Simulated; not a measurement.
Single-point calculation of ZrIn$_{26}$P$_{27}$ (part 2 of 2)

Continued. System: ZrIn$_{26}$P$_{27}$ (defect cell, 54 atoms in the cell). Method: DFT PBE, scalar-relativistic, plane waves, PAW, spin-polarised; cutoff 420 eV, 1×1×1 k-mesh, Gaussian smearing of 0.05 eV, collinear spins. The structure derives from an entry of the Crystallography Open Database.

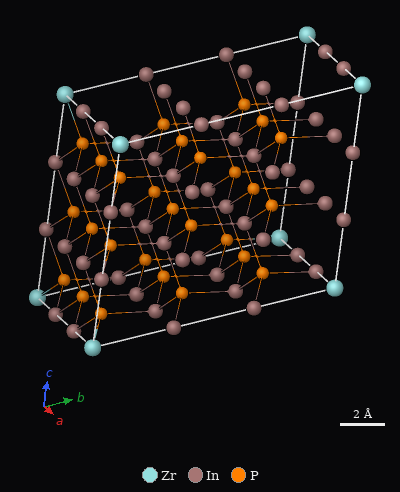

Fig. 1: The input geometry (ball-and-stick view of the cell of the calculation, seen at an oblique angle).

### Output, continued
```
  k-point 0 ↑: bands = ["-41.7645", "-19.8750", "-19.8733", "-19.8721", "-7.3060", "-7.2965", "-7.2962", "-7.2959", "-7.2929", "-7.2928", ... 87 levels left out ..., "-7.0162", "-7.0160", "-7.0158", "-7.0148", "-7.0147", "-7.0146", "-7.0051", "-7.0051", "-7.0050", "-6.9784", "-6.9783", "-6.9783", "-6.9735", "-6.9735", "-6.9620", "-6.9619", "-6.9618", "-6.9586", "-6.9584", "-6.9583", "-6.9538", "-6.9520", "-6.9519", "-6.9438", "-6.9437", "-6.9436", "-6.9350", "-6.9349", "-6.9279",
      "-6.9278", "-6.9278", "-6.9236", "-6.9235", "-6.9235", "-6.9180", "-6.9180", "-6.9135", "-4.3434", "-3.2706", "-3.2700", "-3.2692", "-3.2387", "-3.2379", "-3.2372", "-3.2260", "-3.1105", "-2.8735", "-2.8727", "-2.8623", "-2.8619", "-2.8615", "-2.7443", "-2.2030", "-2.2025", "-2.2018", "-2.1341", "-2.1338", "-2.1182", "-2.1179", "-2.1174", "-2.0919", "-2.0915", "-2.0912", "-2.0252", "1.6143", "1.6153", "1.6161", "1.6240", "1.6247",
      "1.6254", "1.6292", "1.6301", "1.6578", "1.6583", "1.6591", "2.0750", "2.4647", "2.4655", "2.4669", "2.5564", "2.5811", "2.5812", "2.5822", "2.6296", "2.6410", "2.6419", "2.6550", "2.6554", "2.6560", "3.6033", "3.6040", "3.6987", "3.7374", "3.7377", "3.7379", "3.7382", "3.7384", "3.7387", "3.8594", "3.8601", "3.8606", "4.2523", "5.0266", "5.0268", "5.0279", "5.2092", "5.2099", "5.2102", "5.2366",
      "5.2369", "5.2372", "5.3282", "5.3294", "5.3299", "5.3562", "5.3566", "5.4373", "5.4551", "5.4554", "5.4554", "5.4833", "5.4837", "5.4842", "5.4869", "5.4905", "5.4934", "5.9668", "5.9681", "5.9689", "6.2344", "6.2355", "6.3414", "6.3420", "6.3426", "6.3717", "6.3719", "6.3790", "6.3798", "6.3802", "6.4140", "6.4151", "6.4160", "7.0534", "7.0541", "7.0545", "7.8856", "8.1191", "8.1201", "8.7328",
      "8.7344", "8.7369", "8.7475", "8.7782", "8.7787", "8.7791", "8.9983", "9.0823", "9.0825", "9.0829", "9.2029", "9.2046", "9.2935", "9.4981", "9.4985", "9.4998", "9.6810", "9.6814", "9.6845", "9.7252", "9.7270", "9.7274", "9.8433", "9.8452", "9.8749", "9.9451", "9.9454", "9.9454", "10.6452", "10.6475", "10.6485", "10.7197", "10.7201", "10.9588", "11.2440", "11.2443", "11.2447", "11.9279", "11.9291", "11.9310",
      "11.9583", "11.9598", "11.9602", "11.9610", "11.9615", "11.9623", "11.9729", "11.9744", "12.1354", "12.1395", "12.1414"]
  k-point 0 ↓: bands = ["-41.7645", "-19.8751", "-19.8733", "-19.8721", "-7.3060", "-7.2965", "-7.2962", "-7.2959", "-7.2929", "-7.2928", ... 87 levels left out ..., "-7.0162", "-7.0160", "-7.0158", "-7.0148", "-7.0147", "-7.0146", "-7.0051", "-7.0051", "-7.0050", "-6.9784", "-6.9783", "-6.9783", "-6.9735", "-6.9735", "-6.9620", "-6.9619", "-6.9618", "-6.9586", "-6.9584", "-6.9583", "-6.9538", "-6.9520", "-6.9519", "-6.9438", "-6.9437", "-6.9436", "-6.9350", "-6.9349", "-6.9279",
      "-6.9278", "-6.9278", "-6.9236", "-6.9235", "-6.9235", "-6.9180", "-6.9180", "-6.9135", "-4.3434", "-3.2706", "-3.2700", "-3.2692", "-3.2387", "-3.2379", "-3.2372", "-3.2260", "-3.1105", "-2.8735", "-2.8727", "-2.8623", "-2.8619", "-2.8615", "-2.7443", "-2.2030", "-2.2025", "-2.2018", "-2.1341", "-2.1338", "-2.1182", "-2.1179", "-2.1174", "-2.0919", "-2.0915", "-2.0912", "-2.0252", "1.6143", "1.6153", "1.6161", "1.6240", "1.6247",
      "1.6254", "1.6292", "1.6301", "1.6578", "1.6583", "1.6591", "2.0750", "2.4647", "2.4655", "2.4669", "2.5564", "2.5811", "2.5812", "2.5822", "2.6296", "2.6410", "2.6419", "2.6550", "2.6554", "2.6560", "3.6033", "3.6040", "3.6987", "3.7374", "3.7377", "3.7379", "3.7382", "3.7384", "3.7387", "3.8594", "3.8601", "3.8606", "4.2523", "5.0266", "5.0268", "5.0279", "5.2092", "5.2099", "5.2102", "5.2366",
      "5.2369", "5.2372", "5.3282", "5.3294", "5.3299", "5.3562", "5.3566", "5.4373", "5.4551", "5.4554", "5.4554", "5.4833", "5.4837", "5.4842", "5.4869", "5.4905", "5.4934", "5.9668", "5.9681", "5.9689", "6.2344", "6.2355", "6.3414", "6.3420", "6.3426", "6.3717", "6.3719", "6.3790", "6.3798", "6.3802", "6.4140", "6.4151", "6.4160", "7.0534", "7.0541", "7.0545", "7.8856", "8.1190", "8.1201", "8.7328",
      "8.7344", "8.7369", "8.7475", "8.7782", "8.7787", "8.7791", "8.9983", "9.0823", "9.0825", "9.0829", "9.2029", "9.2046", "9.2935", "9.4981", "9.4985", "9.4998", "9.6810", "9.6814", "9.6845", "9.7252", "9.7270", "9.7274", "9.8433", "9.8452", "9.8749", "9.9451", "9.9454", "9.9454", "10.6452", "10.6475", "10.6485", "10.7197", "10.7201", "10.9588", "11.2440", "11.2443", "11.2447", "11.9279", "11.9291", "11.9310",
      "11.9583", "11.9598", "11.9602", "11.9610", "11.9615", "11.9623", "11.9729", "11.9744", "12.1354", "12.1395", "12.1414"]
--- Löwdin populations: 54 sites ---
  site symbol       q [e]    m [muB]
     0     Zr     11.2644    -0.0000
     1     In     12.6677    -0.0000
     2     In     12.6678    -0.0000
     3     In     12.6680    -0.0000
     4     In     12.6558    -0.0000
     5     In     12.6680    -0.0000
     6     In     12.6676    -0.0000
     7     In     12.6677    -0.0000
     8     In     12.6564    -0.0000
     9     In     12.6679    -0.0000
    10     In     12.6558    -0.0000
    11     In     12.6681    -0.0000
    12     In     12.6559    -0.0000
    13     In     12.6558    -0.0000
    14     In     12.6535    -0.0000
    15     In     12.6676    -0.0000
    16     In     12.6535    -0.0000
    17     In     12.6535    -0.0000
    18     In     12.6675    -0.0000
    19     In     12.6676    -0.0000
    20     In     12.6565    -0.0000
    21     In     12.6676    -0.0000
    22     In     12.6535    -0.0000
    23     In     12.6535    -0.0000
    24     In     12.6565    -0.0000
    25     In     12.6535    -0.0000
    26     In     12.6564    -0.0000
    27      P      5.3320     0.0000
    28      P      5.2983     0.0000
    29      P      5.3324     0.0000
    30      P      5.2984     0.0000
    31      P      5.2983     0.0000
    32      P      5.3089     0.0000
    33      P      5.3319     0.0000
    34      P      5.3089     0.0000
    35      P      5.3089     0.0000
    36      P      5.2984     0.0000
    37      P      5.2984     0.0000
    38      P      5.3089     0.0000
    39      P      5.2984     0.0000
    40      P      5.3142    -0.0000
    41      P      5.3143    -0.0000
    42      P      5.3088     0.0000
    43      P      5.3143    -0.0000
    44      P      5.3088     0.0000
    45      P      5.3316     0.0000
    46      P      5.3088     0.0000
    47      P      5.3088     0.0000
    48      P      5.3088     0.0000
    49      P      5.3142    -0.0000
    50      P      5.3088     0.0000
    51      P      5.3087     0.0000
    52      P      5.3088     0.0000
    53      P      5.3146    -0.0000
  spilling = 0.002385 (of n_electrons = 485.000000)
--- Bader charges: 54 sites ---
  site symbol  charge [e]  shift [e]    m [muB]
     0     Zr      1.6977     0.0017     0.0000
     1     In      0.9234     0.0032     0.0000
     2     In      0.9236     0.0032     0.0000
     3     In      0.9235     0.0032     0.0000
     4     In      0.9379     0.0033     0.0000
     5     In      0.9234     0.0032     0.0000
     6     In      0.9235     0.0032     0.0000
     7     In      0.9236     0.0032     0.0000
     8     In      0.9284     0.0033     0.0000
     9     In      0.9234     0.0032     0.0000
    10     In      0.9379     0.0033     0.0000
    11     In      0.9234     0.0032     0.0000
    12     In      0.9378     0.0033     0.0000
    13     In      0.9378     0.0033     0.0000
    14     In      0.9370     0.0033     0.0000
    15     In      0.9236     0.0032     0.0000
    16     In      0.9371     0.0033     0.0000
    17     In      0.9370     0.0033     0.0000
    18     In      0.9236     0.0032     0.0000
    19     In      0.9236     0.0032     0.0000
    20     In      0.9284     0.0033     0.0000
    21     In      0.9235     0.0032     0.0000
    22     In      0.9370     0.0033     0.0000
    23     In      0.9371     0.0033     0.0000
    24     In      0.9283     0.0033     0.0000
    25     In      0.9370     0.0033     0.0000
    26     In      0.9284     0.0034     0.0000
    27      P     -1.0833     0.0025     0.0000
    28      P     -0.9280     0.0033     0.0000
    29      P     -1.0836     0.0025     0.0000
    30      P     -0.9282     0.0033     0.0000
    31      P     -0.9281     0.0033     0.0000
    32      P     -0.9370     0.0033     0.0000
    33      P     -1.0832     0.0025     0.0000
    34      P     -0.9370     0.0033     0.0000
    35      P     -0.9369     0.0033     0.0000
    36      P     -0.9283     0.0033     0.0000
    37      P     -0.9281     0.0033     0.0000
    38      P     -0.9370     0.0033     0.0000
    39      P     -0.9282     0.0033     0.0000
    40      P     -0.9441     0.0033     0.0000
    41      P     -0.9442     0.0033     0.0000
    42      P     -0.9369     0.0033     0.0000
    43      P     -0.9442     0.0033     0.0000
    44      P     -0.9369     0.0033     0.0000
    45      P     -1.0831     0.0025     0.0000
    46      P     -0.9369     0.0033     0.0000
    47      P     -0.9369     0.0033     0.0000
    48      P     -0.9369     0.0033     0.0000
    49      P     -0.9441     0.0033     0.0000
    50      P     -0.9370     0.0033     0.0000
    51      P     -0.9367     0.0033     0.0000
    52      P     -0.9369     0.0033     0.0000
    53      P     -0.9451     0.0033     0.0000
  estimated error of the sums over rays = 4.1e-4 e
```

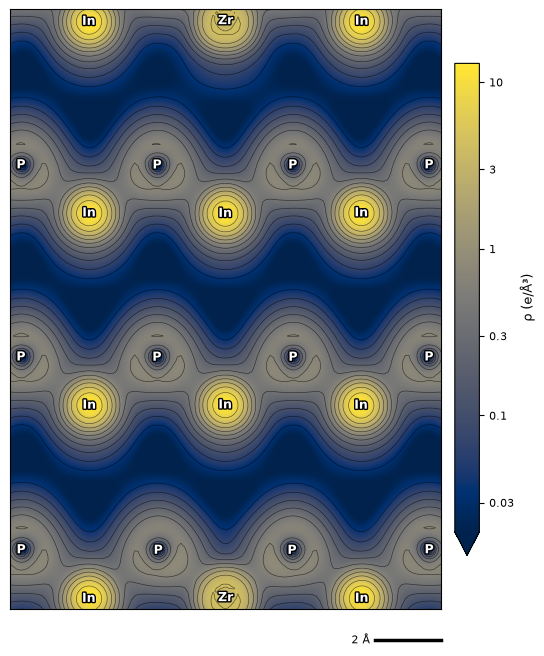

Fig. 2: Valence electron density on the (101̄) plane of the calculation cell. Zr–P (2.50 Å): ρ at the midpoint is about 0.54 e/Å³. In–P (2.54 Å): ρ at the midpoint is about 0.46 e/Å³. In–P (2.57 Å): the density is about 0.42 e/Å³ at the midpoint. Away from the nuclei the density in this plane falls to 0.01 e/Å³ at its lowest. The plotted fields are those of the smooth pseudo-waves, so they aren't physical inside the PAW spheres.

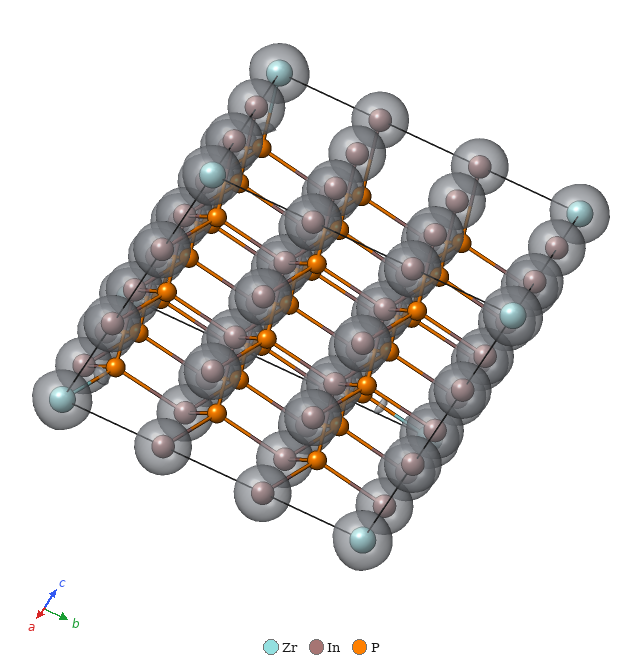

Fig. 3: Isosurface of the valence charge density (pseudo) at 0.8 e/Å³ (grey), seen at an oblique angle. Sticks mark near contacts. The outline is the calculation cell. At this value the density breaks into separate islands; it holds about 50 % of the electrons treated as valence (semicore included). It is pinched off along the Zr–P (2.50 Å), In–P (2.53 Å) and In–P (2.57 Å) contacts. On the grid the lowest density along these lines, outside the cores, is 0.54 e/Å³ (Zr–P, 2.50 Å), 0.47 e/Å³ (In–P, 2.53 Å) and 0.42 e/Å³ (In–P, 2.57 Å).

This output came from the following input.

### Input file
```yaml
crystal:
  lattice:
    - [0.0, 8.7915, 8.7915]
    - [8.7915, 0.0, 8.7915]
    - [8.7915, 8.7915, 0.0]
  atoms:
    - { symbol: Zr, position: [0.000605408, 0.0004462441, -0.0006790202], spin: 0.2 }
    - { symbol: In, position: [-0.0013091737, -0.0012279422, 0.3356266572] }
    - { symbol: In, position: [-0.0011038862, -0.0009413812, 0.6661553247] }
    - { symbol: In, position: [-0.0010400193, 0.3357443061, -0.0011187356] }
    - { symbol: In, position: [-0.0003905911, 0.3336971453, 0.3333559306] }
    - { symbol: In, position: [-0.001094071, 0.3359147281, 0.666632222] }
    - { symbol: In, position: [-0.0011671117, 0.6672052287, -0.0014742358] }
    - { symbol: In, position: [-0.0011619647, 0.6668707948, 0.3354293483] }
    - { symbol: In, position: [-0.0003749855, 0.6670170524, 0.6667763376] }
    - { symbol: In, position: [0.3360346347, -0.0012425826, -0.0013310624] }
    - { symbol: In, position: [0.3336100311, -0.0003983282, 0.3333600315] }
    - { symbol: In, position: [0.3358881197, -0.0012135505, 0.6665558291] }
    - { symbol: In, position: [0.3335785073, 0.3336536275, -0.000584212] }
    - { symbol: In, position: [0.3335479254, 0.3334962433, 0.3335294201] }
    - { symbol: In, position: [0.3339340467, 0.3340672172, 0.6659396908] }
    - { symbol: In, position: [0.3359894436, 0.6666137137, -0.0012260084] }
    - { symbol: In, position: [0.3340614381, 0.6660028592, 0.3340234258] }
    - { symbol: In, position: [0.3341473681, 0.6660079033, 0.6658391938] }
    - { symbol: In, position: [0.6670207608, -0.0010260672, -0.0015444041] }
    - { symbol: In, position: [0.6670166453, -0.0011880491, 0.3352701798] }
    - { symbol: In, position: [0.6667979677, -0.0003389873, 0.6667396472] }
    - { symbol: In, position: [0.6669234485, 0.3359287179, -0.0012637127] }
    - { symbol: In, position: [0.6660014224, 0.3341200796, 0.3339682436] }
    - { symbol: In, position: [0.6660285952, 0.3341626957, 0.6658179437] }
    - { symbol: In, position: [0.6669477583, 0.6670623797, -0.0004927942] }
    - { symbol: In, position: [0.6660877566, 0.6660570942, 0.3340291021] }
    - { symbol: In, position: [0.6667738319, 0.6667881539, 0.6669946215] }
    - { symbol: P, position: [0.082328045, 0.0825231671, 0.0815610631], spin: 0.2 }
    - { symbol: P, position: [0.083111625, 0.0831913035, 0.4164766263] }
    - { symbol: P, position: [0.0822792277, 0.0822880146, 0.7531678119], spin: 0.2 }
    - { symbol: P, position: [0.0830739927, 0.4175806415, 0.0828340282] }
    - { symbol: P, position: [0.0830557147, 0.4171741315, 0.4169281569] }
    - { symbol: P, position: [0.0839977947, 0.4168702375, 0.7496548963] }
    - { symbol: P, position: [0.0821440883, 0.7545160262, 0.0818940665], spin: 0.2 }
    - { symbol: P, position: [0.0840840048, 0.7497644831, 0.4164865267] }
    - { symbol: P, position: [0.0841971872, 0.750024375, 0.7495075016] }
    - { symbol: P, position: [0.4173179402, 0.0831240724, 0.0828226675] }
    - { symbol: P, position: [0.4172498118, 0.0829838018, 0.4168339978] }
    - { symbol: P, position: [0.4166422788, 0.0840925494, 0.7495647918] }
    - { symbol: P, position: [0.417219478, 0.4169324014, 0.0830091956] }
    - { symbol: P, position: [0.4166386285, 0.4166641633, 0.4165841832] }
    - { symbol: P, position: [0.4166596975, 0.4166496817, 0.7500511797] }
    - { symbol: P, position: [0.4167152052, 0.7496763699, 0.0840828791] }
    - { symbol: P, position: [0.4166928867, 0.7502400908, 0.4165118374] }
    - { symbol: P, position: [0.4165035341, 0.7496588548, 0.7497646942] }
    - { symbol: P, position: [0.7547902175, 0.0818958726, 0.0816542506], spin: 0.2 }
    - { symbol: P, position: [0.7496608794, 0.0841273085, 0.4164870987] }
    - { symbol: P, position: [0.7498372431, 0.0842246055, 0.7494220665] }
    - { symbol: P, position: [0.749742044, 0.4168705924, 0.084034746] }
    - { symbol: P, position: [0.7502606236, 0.4166881046, 0.4165046961] }
    - { symbol: P, position: [0.7497468216, 0.4165210008, 0.7497123742] }
    - { symbol: P, position: [0.7497954042, 0.7499131107, 0.0840451279] }
    - { symbol: P, position: [0.7496939189, 0.7496305135, 0.4167669115] }
    - { symbol: P, position: [0.750061902, 0.7501185989, 0.7499580218] }
magnetization:
  spin_polarized: true
basis:
  ecutwfc: 420
  fft_grid_basis: typed
kpoints:
  mp_grid: { grid: [1, 1, 1] }
hamiltonian:
  xc: pbe
  pseudopotentials: { kind: paw }
scf:
  occupations: { method: gaussian, width: 0.05 }
output:
  forces: true
  stress: false
  eigenvalues: true
  bader: true
  write_density: true
  volumetric_format: npy
  populations: true
```

Run as:
```bash
dft run input.yaml --threads 8 --pin off --max-ram 16384MiB --backend cpu --events-out ev --progress --plain --runs-dir out
```

### Results in brief

```json
{"quantity": "outcome", "value": "converged"}
{"quantity": "electrons treated", "value": "485"}
{"quantity": "free energy", "value": "−170134.3200 eV"}
{"quantity": "Fermi energy", "value": "7.886 eV"}
{"quantity": "gap on the k-point mesh", "value": "none (metallic)"}
{"quantity": "net moment of the cell", "value": "0.00 μB"}
{"quantity": "integrated absolute moment", "value": "0.00 μB"}
{"quantity": "largest force (length of the vector)", "value": "0.034 eV/Å"}
{"quantity": "hardware", "value": "8 threads of Intel Xeon @ 2.50GHz (Skylake/Cascade Lake), 64 GiB of memory available, shared host"}
{"quantity": "wall time", "value": "3.3 min (CPU time 25 min)"}
{"quantity": "peak memory", "value": "2.8 GiB"}
```

Warnings of the run: starting moments were lost or changed. The k-point mesh may be coarse for a cell of this size, so the results may not be converged.
